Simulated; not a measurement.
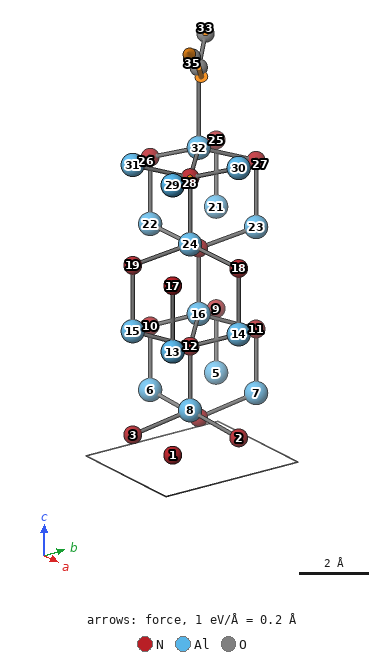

Starting geometry of a slab of composition Al$_{16}$N$_{16}$O$_{3}$ (cut from the P6_3mc phase) with the computed forces as orange arrows. A ball-and-stick model of the cell of the calculation, outlined in the plane, without the vacuum (origin shifted), seen slightly off an axis.

Case: 1 O3 a cell, donor, over a top Al site. The slab is the (0 0 1) face of AlN with O3 on it. 16 atoms are held fixed.

The calculation used an electronic-structure code, DFT PBE+D3(BJ), scalar-relativistic, plane waves, PAW. Settings: plane-wave cutoff 420 eV; k-point mesh 3 × 3 × 1; occupations gaussian; smearing width 0.05 eV; no spin polarisation; dipole correction; atoms relaxed in a fixed cell; force threshold 0.04 eV/Å; at most 100 steps.

Q: What follows when this structure is relaxed?

A: It isn't relaxed: the largest force vector, on an O atom, is 4.53 eV/Å. The final displacements have little in common with the starting forces (cosine between the two patterns −0.07). An O atom moves most: 2.49 Å at 54° to the normal (−c side). By element the largest moves are O 2.49 Å, Al 0.28 Å, N 0.23 Å. The cell stays as it was. Near-neighbour distances that change, for instance: Al–O 4.371 → 2.006 Å, Al–O 3.872 → 1.851 Å, Al–O 3.839 → 1.926 Å, Al–O 3.636 → 2.198 Å. New near contacts form: Al–O (3.35 → 2.24 Å), Al–O (3.64 → 2.20 Å), Al–O (3.84 → 1.93 Å), Al–O (3.87 → 1.85 Å). Near contacts open: O–O (1.36 → 2.52 Å). Bond angles that change, for instance: Al–N–Al 112.7° → 96.2°, Al–N–Al 112.7° → 99.7°, N–Al–N 112.7° → 101.4°. The energy falls by 7.362 eV per cell of the calculation in 23 accepted moves (25 points after the start). Largest force component left free by the constraints: 3.1 eV/Å at the start, 0.024 eV/Å at the end. The line search rejected the trial step at point 20 of the run, counted from 0. 1 step only repeated the SCF at the same geometry. The run may lie on a higher electronic state than the lowest, so the end point isn't shown to be the ground-state structure.

Limits of the set-up: the periodic images lie only 6.2 Å apart, so the values are limited by the cell's size.

The PBE+D3(BJ) relaxation behind this (35 atoms in its input) took 5.9 min on 4 threads of Intel Xeon 6975P-C (Granite Rapids), with a peak memory of 2.3 GiB. Command: `dft run input.yaml --threads 4 --pin off --max-ram 12288MiB --backend cpu --events-out ev --progress --plain --runs-dir out`. The host was shared, so the time is rough. The program was a development build.
